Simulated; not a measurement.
# Geometry relaxation of Cd₁₆Te₁₇ (charge +1) (part 3 of 3)

The same run, continued: Cd₁₆Te₁₇ (defect cell, 33 atoms in the cell, total charge +1); DFT PBE, scalar-relativistic, plane waves, PAW, spin-polarised; cutoff 420 eV, 2×2×2 k-mesh, Gaussian smearing of 0.01 eV, collinear spins. The structure derives from an entry of the Crystallography Open Database.

Output, continued
```
  k-point 3 ↓: bands = ["-95.1409", "-95.1360", "-94.9944", "-94.9942", "-94.9932", "-94.9931", "-94.9765", "-94.9755", "-94.9724", "-94.9724", ... 146 levels left out ..., "-3.5787", "-3.5688", "-3.5433", "-3.5137", "-3.5054", "-3.4977", "-3.4832", "-3.4687", "-3.4277", "-2.5767", "-1.1450", "-1.1433", "-1.1265", "-1.1245", "-1.1220", "-1.1193", "-1.0931", "-1.0882", "-1.0788", "-1.0750", "-1.0617", "-1.0602", "-1.0597", "-1.0549", "-1.0420", "-1.0370", "-1.0363", "-1.0357", "-1.0309",
      "-1.0250", "-1.0216", "-1.0202", "-1.0194", "-1.0151", "-1.0115", "-0.9992", "-0.9968", "-0.9939", "-0.9911", "-0.9901", "-0.9854", "-0.9838", "-0.9787", "-0.9658", "-0.9654", "-0.9624", "-0.9571", "-0.9515", "-0.9246", "-0.9209", "-0.9084", "-0.9067", "-0.9021", "-0.9009", "-0.8882", "-0.8863", "-0.8857", "-0.8824", "-0.8741", "-0.8721", "-0.8707", "-0.8686", "-0.8676", "-0.8671", "-0.8650", "-0.8631", "-0.8587", "-0.8564", "-0.8552",
      "-0.8540", "-0.8531", "-0.8524", "-0.8499", "-0.8460", "-0.8415", "-0.8193", "-0.8018", "-0.7956", "-0.6865", "-0.6803", "-0.6119", "-0.5961", "-0.5810", "-0.5372", "-0.4758", "-0.4639", "-0.4469", "-0.4301", "-0.4143", "-0.4088", "2.6769", "2.8938", "2.9670", "2.9749", "3.0293", "3.1011", "3.1225", "3.1258", "3.1471", "3.3496", "3.4078", "3.7393", "3.9607", "4.0470", "4.0725", "4.1689", "4.6020", "4.6346", "4.8373",
      "4.9389", "5.0188", "5.0830", "5.1131", "5.1548", "5.3243", "5.3805", "5.3956", "5.5140", "5.5273", "5.5527", "5.5834", "5.5958", "5.6294", "5.6461", "5.7007", "5.7361", "5.8024", "5.9844", "6.1190", "6.1584", "6.1898", "6.2236", "6.2411", "6.2503", "6.3172", "6.3765", "6.5356", "6.5948", "6.9977", "7.2635", "8.8287", "9.1892", "9.3144", "9.3573", "9.4473", "9.5072", "9.7206", "9.8079", "9.9150",
      "9.9440", "10.0608", "10.0954", "10.1595", "10.3358", "10.3614", "10.4097", "10.4477", "10.5328", "10.6808", "10.8922", "10.9170", "10.9948", "11.1701", "11.2048", "11.2989", "11.6119", "11.7691", "11.8367", "11.9417", "11.9841", "12.0681", "12.0797", "12.0906", "12.1538", "12.2146", "12.2602", "12.3161", "12.3865", "12.3943", "12.4080", "12.4322", "12.4410", "12.6479", "12.6888", "12.8558", "13.0517", "13.1645", "13.2000", "13.2908",
      "13.4823", "13.5195", "13.6461", "13.6928", "13.7081", "13.7351", "13.9290", "14.0213", "14.2182", "14.3040", "14.3724"]
--- Relaxed structure (6 steps of the walk, 6 accepted, 0 SCFs on fresh bases) ---
  F+E_penalty+E_count = -250750.93756953 eV   max|allowed force component| = 1.468e-2 eV/Å
  atoms:
    - { symbol: Cd, position: [0.003524380298626383, -0.012628520808363844, -0.032603454168012455] }
    - { symbol: Cd, position: [0.752669843034424, 0.24667381111823017, 0.004809344414258954] }
    - { symbol: Cd, position: [0.7241181906766687, 0.0013339372459050258, 0.262402052341566] }
    - { symbol: Cd, position: [0.5053731520698663, 0.5019602330230191, 0.01407198182725343] }
    - { symbol: Cd, position: [0.49630271739949544, 0.2521077365023449, 0.2545574167520176] }
    - { symbol: Cd, position: [0.4917392360709757, -0.002869132851162131, 0.5088883080504839] }
    - { symbol: Cd, position: [0.25294290940513864, 0.7446086725615945, 0.001838748793385997] }
    - { symbol: Cd, position: [0.24915744802316547, 0.4958962369724027, 0.25336102438073893] }
    - { symbol: Cd, position: [0.2759403808254283, 0.27960183156956947, 0.5347936901996326] }
    - { symbol: Cd, position: [0.24790881674332743, -0.005560990038844471, 0.7501138946164245] }
    - { symbol: Cd, position: [-0.0008281930023381068, 0.7114452788982284, 0.2440713410657068] }
    - { symbol: Cd, position: [0.0009562485086742779, 0.49095158634385194, 0.5078973456578548] }
    - { symbol: Cd, position: [3.69573256346345e-5, 0.24998273999325107, 0.7465211876743983] }
    - { symbol: Cd, position: [0.7511491749864881, 0.7469792628571765, 0.5042542619618089] }
    - { symbol: Cd, position: [0.7477345823407903, 0.4917596675329379, 0.7497449613311776] }
    - { symbol: Cd, position: [0.5090695313340985, 0.7597281468693518, 0.7627890267306283] }
    - { symbol: Te, position: [0.0063703218350644256, 0.1195844484217368, 0.22556455817505378] }
    - { symbol: Te, position: [0.7456144620643874, 0.2525033692945803, 0.2555807183420625] }
    - { symbol: Te, position: [0.7417616639453535, -0.002454436444860042, 0.5134214478385666] }
    - { symbol: Te, position: [0.5001332860020692, 0.5007198679542222, 0.2581428760998835] }
    - { symbol: Te, position: [0.49671217919609506, 0.24487656256692847, 0.5013145714145255] }
    - { symbol: Te, position: [0.5006685539655487, 0.001573663367760908, 0.7589969970391868] }
    - { symbol: Te, position: [0.255300223614136, 0.7461543530107932, 0.25263190057288887] }
    - { symbol: Te, position: [0.25869038322190596, 0.5134845691091395, 0.5134079604326847] }
    - { symbol: Te, position: [0.2560194163537044, 0.2533843125080154, 0.7658974363145367] }
    - { symbol: Te, position: [0.25924596882905837, -0.0037911653982266036, 0.0025023442520642203] }
    - { symbol: Te, position: [-0.0008190390623718791, 0.738994430185611, 0.5083404516498755] }
    - { symbol: Te, position: [0.0004100471640140768, 0.4993366426686757, 0.7564811336671097] }
    - { symbol: Te, position: [0.0010624727384327959, 0.2528346497610425, -0.003301019256328905] }
    - { symbol: Te, position: [0.7456684741582449, 0.7401567794327788, 0.7482994727943968] }
    - { symbol: Te, position: [0.743426309699799, 0.48887172366929327, -0.00342246957099282] }
    - { symbol: Te, position: [0.5040793606633172, 0.7476400268086292, 0.0058088250212669085] }
    - { symbol: Te, position: [-0.004747112829222966, -0.03168220870561411, 0.3686859811838955] }
--- Löwdin populations: 33 sites ---
  site symbol       q [e]    m [muB]
     0     Cd     18.8738    -0.0006
     1     Cd     18.8694    -0.0000
     2     Cd     18.8787     0.0001
     3     Cd     18.8665     0.0014
     4     Cd     18.8670     0.0013
     5     Cd     18.8649     0.0010
     6     Cd     18.8659    -0.0002
     7     Cd     18.8704    -0.0001
     8     Cd     18.8776    -0.0000
     9     Cd     18.8690    -0.0001
    10     Cd     18.8736    -0.0005
    11     Cd     18.8672    -0.0006
    12     Cd     18.8673    -0.0006
    13     Cd     18.8697    -0.0000
    14     Cd     18.8661    -0.0002
    15     Cd     18.8656     0.0012
    16     Te     16.3218     0.3850
    17     Te     16.8447     0.0390
    18     Te     16.8462     0.0515
    19     Te     16.8848     0.0117
    20     Te     16.8773     0.0004
    21     Te     16.8841     0.0151
    22     Te     16.8779     0.0066
    23     Te     16.8433     0.0536
    24     Te     16.8437     0.0448
    25     Te     16.8788     0.0084
    26     Te     16.8711     0.0028
    27     Te     16.8816    -0.0010
    28     Te     16.8646     0.0054
    29     Te     16.8776     0.0082
    30     Te     16.8788     0.0086
    31     Te     16.8777     0.0012
    32     Te     16.3467     0.3538
  spilling = 0.005730 (of n_electrons = 591.000000)
```

Trajectory as extended XYZ (Å, eV, eV/Å), 3 of the 6 frames kept, from step=1 to step=6
```
33
Lattice="-6.6174 6.6174 -6.6174 -6.6174 -6.6174 6.6174 6.6174 6.6174 6.6174" Properties=species:S:1:pos:R:3:forces:R:3 step=1 energy=-250750.80996
Cd   -0.1788   -0.0539   -0.2747   -0.0730  -0.1224  -0.2262
Cd   -6.5750    3.4889   -3.3331    0.0043  -0.0103   0.0228
Cd   -2.8841    6.6651   -3.1495    0.0376  -0.3844   0.1445
Cd   -6.4974    0.0517    0.0015   -0.0484   0.0732   0.0680
Cd   -3.3387    3.3572    0.0013    0.0180  -0.0313   0.0298
Cd    0.1813    6.6154    0.1761    0.0689  -0.0931   0.0383
Cd   -6.5933   -3.2927    3.3055    0.0312  -0.0117   0.0155
Cd   -3.2937    0.0476    3.3482   -0.0489   0.0059  -0.0135
Cd   -0.3428    3.3731    3.4879   -0.0774   0.2630   0.1265
Cd    3.3346    6.5492    3.3054    0.1467  -0.0616  -0.1231
Cd   -3.0322   -3.1442    6.3245    0.0739   0.0987  -0.1112
Cd    0.1280    0.1114    6.5715    0.1038   0.0694  -0.0603
Cd    3.2690    3.3026    6.5434   -0.1165  -0.0077   0.1064
Cd   -6.5537    3.3493    3.3630    0.0112  -0.0190   0.0058
Cd   -3.2441    6.7010    3.3047   -0.0252   0.0125   0.0193
Cd   -3.4006    3.4111    6.7926   -0.0459   0.0750   0.0116
Te    0.5410    0.9308    2.2242    0.2749   0.0445   0.0796
Te   -4.8368    5.0816   -1.6871   -0.0470   0.0440  -0.0685
Te   -1.4257    8.3204   -1.3914    0.0959   0.1568  -0.2046
Te   -4.9184    1.7047    1.6882   -0.0163  -0.0023   0.0106
Te   -1.6762    5.0219    1.6363    0.0574  -0.1055   0.0094
Te    1.6990    8.3220    1.8122   -0.0172   0.0155  -0.0612
Te   -4.9550   -1.6264    4.9690   -0.0163  -0.0021   0.0238
Te   -1.8333    1.6752    5.2038    0.0887  -0.0484  -0.0964
Te    1.6101    4.9578    4.9302    0.0535  -0.1138  -0.0482
Te   -1.7396    1.7338   -1.7409    0.0248   0.0136   0.0564
Te   -1.4370   -1.5496    8.2277   -0.2973  -0.0757   0.2497
Te    1.6989    1.7048    8.3057    0.0258   0.0483  -0.0379
Te   -1.7608   -1.6609    1.6374    0.0850   0.0417   0.0093
Te   -4.8822    5.0356    4.9693   -0.0339  -0.0007   0.0338
Te   -8.0966    1.6742   -1.7420   -0.0095  -0.0302   0.0261
Te   -8.1602   -1.6134    1.6361   -0.0500   0.0858  -0.0067
Te    2.8584    2.4658    2.2214   -0.2788   0.0722  -0.0292
33
Lattice="-6.6174 6.6174 -6.6174 -6.6174 -6.6174 6.6174 6.6174 6.6174 6.6174" Properties=species:S:1:pos:R:3:forces:R:3 step=3 energy=-250750.91674
Cd   -0.1603   -0.0820   -0.3739   -0.0224  -0.0084   0.0549
Cd   -6.5825    3.4069   -3.3202    0.0055   0.0019   0.0071
Cd   -2.9787    6.5422   -3.0320   -0.0325   0.0225  -0.0069
Cd   -6.5315    0.1033    0.0522   -0.0185   0.0083   0.0182
Cd   -3.2924    3.3234    0.0485    0.0046  -0.0010   0.0130
Cd    0.1621    6.6258    0.1124   -0.0053  -0.0082  -0.0076
Cd   -6.5891   -3.2488    3.2747    0.0119   0.0139  -0.0122
Cd   -3.2605    0.0408    3.3339   -0.0240  -0.0097  -0.0104
Cd   -0.2261    3.5367    3.6117    0.0494  -0.0322  -0.0569
Cd    3.3522    6.6192    3.2736    0.0101   0.0116  -0.0103
Cd   -3.0511   -3.1238    6.3442   -0.0098   0.0395  -0.0321
Cd    0.1135    0.1179    6.5967    0.0061  -0.0141   0.0276
Cd    3.2937    3.2834    6.5941    0.0102  -0.0099   0.0162
Cd   -6.5622    3.3601    3.3104   -0.0111   0.0067  -0.0112
Cd   -3.2345    6.6768    3.2709    0.0068  -0.0024  -0.0080
Cd   -3.3690    3.4076    6.7413   -0.0095   0.0319   0.0135
Te    0.5225    0.7646    2.2229   -0.0138   0.0811  -0.0707
Te   -4.8949    4.9982   -1.6087   -0.0038  -0.0008  -0.0123
Te   -1.4474    8.3358   -1.4912    0.0042   0.0170   0.0062
Te   -4.9009    1.7031    1.7098   -0.0015   0.0025   0.0003
Te   -1.6040    4.9910    1.6459   -0.0056   0.0075  -0.0069
Te    1.6939    8.3311    1.7396    0.0118  -0.0114   0.0012
Te   -4.9410   -1.6060    4.9407    0.0028   0.0121  -0.0067
Te   -1.7491    1.7094    5.1322    0.0265  -0.0255  -0.0414
Te    1.6999    5.0503    5.0245    0.0260  -0.0047  -0.0053
Te   -1.7076    1.7686   -1.7474   -0.0080  -0.0118  -0.0055
Te   -1.5105   -1.5382    8.2606   -0.0298  -0.0573  -0.0154
Te    1.7007    1.7083    8.3072   -0.0037   0.0000  -0.0033
Te   -1.7032   -1.6702    1.6461   -0.0620  -0.0851  -0.0379
Te   -4.8697    5.0017    4.9154   -0.0042  -0.0037   0.0105
Te   -8.1423    1.6594   -1.7147   -0.0026  -0.0144   0.0077
Te   -8.2192   -1.5680    1.6458    0.0152  -0.0105  -0.0152
Te    2.6532    2.4827    2.2016    0.0773   0.0543   0.1998
33
Lattice="-6.6174 6.6174 -6.6174 -6.6174 -6.6174 6.6174 6.6174 6.6174 6.6174" Properties=species:S:1:pos:R:3:forces:R:3 step=6 energy=-250750.93757
Cd   -0.1555   -0.1089   -0.3226   -0.0014  -0.0147   0.0059
Cd   -6.5812    3.3802   -3.3165   -0.0004   0.0011  -0.0016
Cd   -3.0642    6.5193   -3.0465    0.0089  -0.0136  -0.0055
Cd   -6.5728    0.1157    0.0705    0.0013   0.0064   0.0021
Cd   -3.2680    3.3004    0.0686   -0.0013   0.0005  -0.0036
Cd    0.1325    6.6405    0.0945   -0.0001  -0.0023   0.0003
Cd   -6.5890   -3.2414    3.2657    0.0011  -0.0017   0.0058
Cd   -3.2537    0.0438    3.3093   -0.0019  -0.0035   0.0025
Cd   -0.1373    3.5147    3.5632   -0.0090   0.0131   0.0007
Cd    3.3601    6.6411    3.2865   -0.0012   0.0037   0.0042
Cd   -3.0873   -3.0983    6.3285    0.0093  -0.0001   0.0073
Cd    0.1058    0.1185    6.6034    0.0045   0.0035  -0.0078
Cd    3.2855    3.2860    6.5940   -0.0032   0.0001   0.0004
Cd   -6.5768    3.3644    3.3092    0.0002  -0.0015  -0.0092
Cd   -3.2409    6.6552    3.2675   -0.0052   0.0031   0.0029
Cd   -3.3484    3.3890    6.7064   -0.0021  -0.0023   0.0031
Te    0.6592    0.7435    2.2418    0.0124   0.0068  -0.0094
Te   -4.9136    4.9544   -1.5718    0.0021  -0.0091   0.0078
Te   -1.4948    8.3223   -1.5273    0.0005   0.0023   0.0024
Te   -4.9148    1.7043    1.7121   -0.0052   0.0006  -0.0010
Te   -1.5900    4.9839    1.6509   -0.0006   0.0039  -0.0029
Te    1.6990    8.3253    1.7199    0.0021   0.0024   0.0008
Te   -4.9552   -1.5764    4.9199   -0.0034   0.0029  -0.0026
Te   -1.7124    1.7113    5.0835   -0.0008  -0.0039  -0.0011
Te    1.6973    5.0857    5.0508    0.0006   0.0041   0.0029
Te   -1.6739    1.7572   -1.7241    0.0009   0.0022  -0.0007
Te   -1.5209   -1.5317    8.2595   -0.0088  -0.0108   0.0012
Te    1.6989    1.7043    8.3075    0.0036  -0.0023  -0.0003
Te   -1.7020   -1.6879    1.6442   -0.0004  -0.0014  -0.0055
Te   -4.8805    4.9882    4.9153    0.0008   0.0035   0.0016
Te   -8.1772    1.6618   -1.7071   -0.0010  -0.0006   0.0031
Te   -8.2447   -1.5733    1.6502   -0.0020  -0.0008   0.0010
Te    2.6808    2.6180    2.2615   -0.0003   0.0083  -0.0049
```

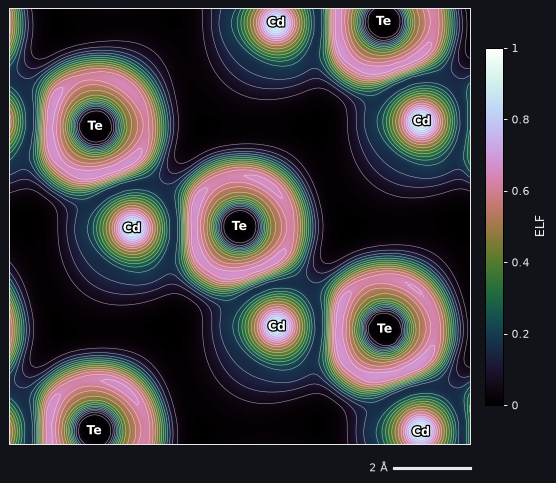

Fig. 1: Electron localisation function on the (001) plane of the calculation cell. Atoms in the plane: Cd and Te. Cd–Te (2.84 Å): the ELF is about 0.50 at the midpoint. Cd–Te (2.88 Å): the ELF peaks at about 0.70 in the valence shell of Te, 1.2 Å from its nucleus, and drops to about 0.15 between the two atoms. The strong features right at Cd lie inside the PAW spheres (semicore, d or f shells) and say nothing about bonding. In a PAW calculation such maps are meaningful between the atoms, not at the nuclei.

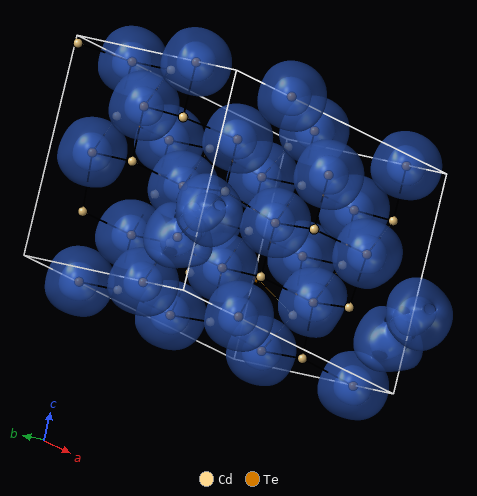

Fig. 2: Isosurface of the ELF at 0.5 (blue), seen at an oblique angle. Only the valence region is drawn (cores and ρ < 0.01 e/Å³ removed). Sticks mark near contacts. The outline is the calculation cell. Along the contacts the grid gives the following. Te–Te (2.76 Å): the ELF peaks at about 0.60 between the atoms. Cd–Te (2.78 Å): the ELF is about 0.50 at the midpoint.

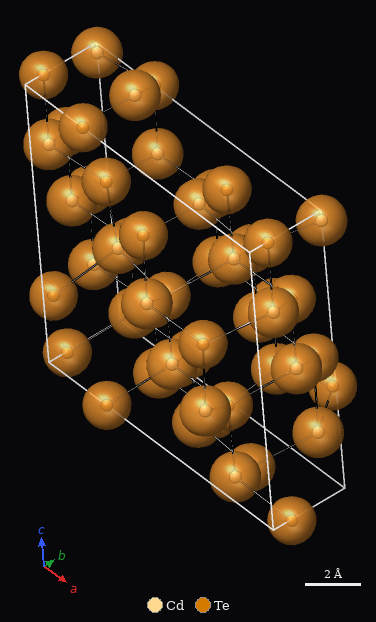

Fig. 3: Isosurface of the valence electron density at 0.8 e/Å³ (orange), seen slightly off an axis. Sticks mark near contacts. The outline is the calculation cell. At this value the density breaks into separate islands; it holds about 75 % of the electrons treated as valence (semicore included). It is pinched off along the Te–Te (2.76 Å), Cd–Te (2.78 Å), Cd–Te (2.83 Å) and Cd–Te (2.88 Å) contacts. On the grid the lowest density along these lines, outside the cores, is 0.44 e/Å³ (Te–Te, 2.76 Å), 0.35 e/Å³ (Cd–Te, 2.78 Å), 0.33 e/Å³ (Cd–Te, 2.83 Å) and 0.3 e/Å³ (Cd–Te, 2.88 Å).

Results in brief

- outcome: converged
- electrons treated: 591
- free energy: −250750.9376 eV
- Fermi energy: 7.084 eV
- gap on the k-point mesh: 0.17 eV
- net moment of the cell: 1.00 μB
- integrated absolute moment: 1.11 μB
- final volume: 1159.09 Å³
- largest force (length of the vector) at the end: 0.017 eV/Å
- wall time: 4.7 min (CPU time 35 min)
- peak memory: 13 GiB

Hardware used: 8 threads of Intel Xeon 6975P-C (Granite Rapids). The host was shared with other jobs. The program was a development build.
